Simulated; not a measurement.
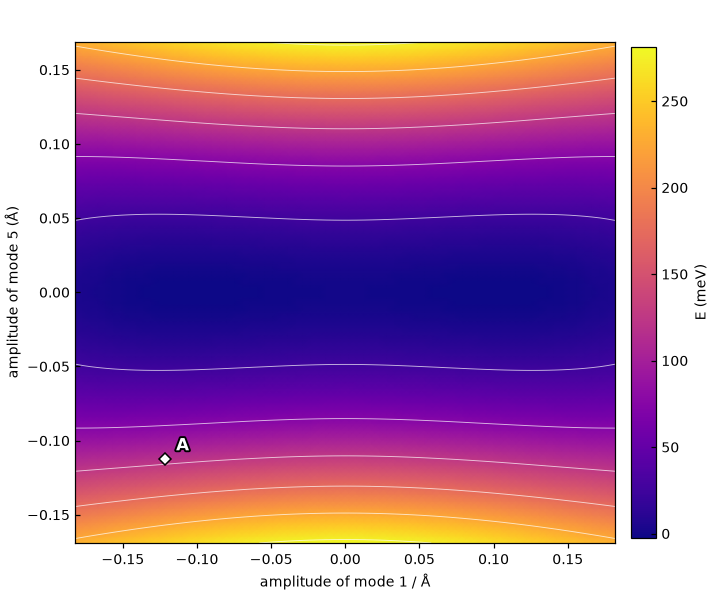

Ni (Im-3m, No. 229; 2 atoms in the cell). 
- The energy is mapped over two normal modes frozen in (zone-centre modes of the 2-atom cell of this scan, which folds in the wave vector (0, 0, 1/2) of the primitive cell).
- First axis: amplitude of mode 1 (48i cm⁻¹), largest displacement. Second axis: amplitude of mode 5 (221 cm⁻¹), largest displacement.
- Nothing is relaxed (the cell and all other modes fixed).
- Grid: 7 × 7 points; 16 points were computed and 33 follow by symmetry.
- Points are written as (first, second).
- Energies are in meV per cell, from the relaxed high-symmetry cell.
- The runs have no spin polarisation; a magnetic state may lie lower.
- The calculation used DFT LDA, scalar-relativistic, plane waves, PAW. Settings: cutoff 520 eV, k-mesh 20×20×12 in the order of the run's cell vectors, gaussian smearing 0.15 eV, no spin polarisation.

Drawn: a smooth colour map with a few white contour lines, the point A. Between grid points the surface is interpolated.

### Which way does the force act at A, and how strong is it?

A, at (−0.121 Å, −0.113 Å), is not a stationary point. The computed force is 153 meV for each Å towards smaller values of the first coordinate and 2100 meV for each Å towards larger values of the second coordinate.

PAW datasets: the set soft_1.

The run behind this (2 atoms in its input) took 9.3 min of wall time on 2 threads of Arm Neoverse N1. Launch command: `dft run input.yaml --threads 2 --pin off --max-ram 4096MiB --backend cpu --events-out ev --progress --plain --runs-dir out`. The host was shared, and the program was a development build.
